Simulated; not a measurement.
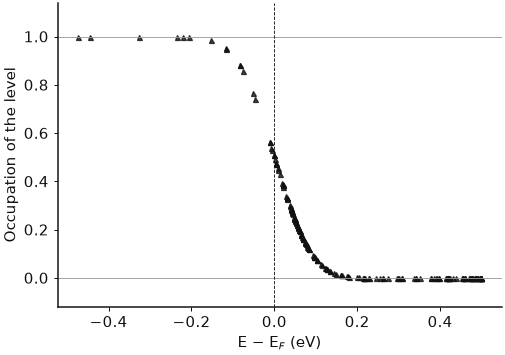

Occupations of the one-electron levels of the k mesh against their energy, from a run on CeH₃, space group Fm-3m, 4 atoms in the cell, with the program.

**Name the smearing function and its width.**

Gaussian smearing with a width of 0.1 eV. The occupations stay between 0 and 1 and die off fast, as an error function; the slope at the Fermi level is 1/(√π × width).

Run time: a run of the calculation behind this (4 atoms in its input) needed 2.8 s of wall time on one thread of Intel Xeon 6975P-C (Granite Rapids). The host was shared, and the program was a development build.
